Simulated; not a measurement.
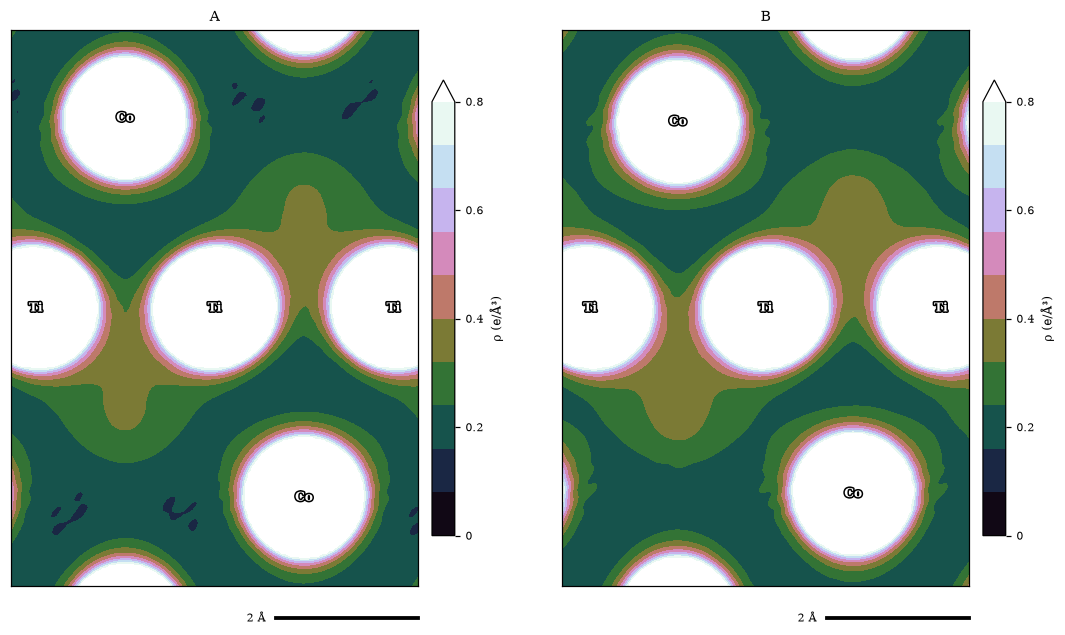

Ti2Co. The valence pseudo-density of two cells that differ in size, on the (101̄) plane of each (indices in the axes of the calculation cell), at one length scale and on one colour scale; one has 14.2 and the other 15.0 Å³ an atom.

Level of theory: DFT PBEsol, scalar-relativistic, plane waves, PAW.

In a PAW calculation such maps are meaningful between the atoms, not at the nuclei.

The larger cell:

```
Ti Co
1.0
     0.00000    3.55930    3.55930
     3.55930    0.00000    3.55930
     3.55930    3.55930    0.00000
Ti Co
4 2
Direct
  0.12500 0.12500 0.12500
  0.62500 0.12500 0.12500
  0.12500 0.12500 0.62500
  0.12500 0.62500 0.12500
  0.50000 0.50000 0.50000
  0.75000 0.75000 0.75000
```

The smaller cell: a = 4.935 Å, b = 4.935 Å, c = 4.935 Å, α = 60.00°, β = 60.00°, γ = 60.00°.

> Which is the denser cell? Describe the effect of the change.

Panel B is the smaller cell, by 6 % in volume. From the larger cell to the smaller, the shortest Ti–Co contact goes from 2.95 to 2.89 Å, and the density at its midpoint from 0.19 to 0.21 e/Å³; Ti–Ti goes from 2.52 to 2.47 Å, and the density at its midpoint from 0.31 to 0.34 e/Å³; the pressure goes from −6 to 0.0 GPa; the largest moment (Co) goes from 1.3 to 1.0 μB.

Wall time of the runs with 6 atoms in the input: PBEsol single point, 49 s on one thread of Intel Xeon at 2.7 GHz; PBEsol cell relaxation, 1.8 min on one thread of Intel Xeon 6975P-C (Granite Rapids). The times give a sense of scale, and aren't a controlled comparison. The hosts were shared, so the times are rough. The program was a development build.
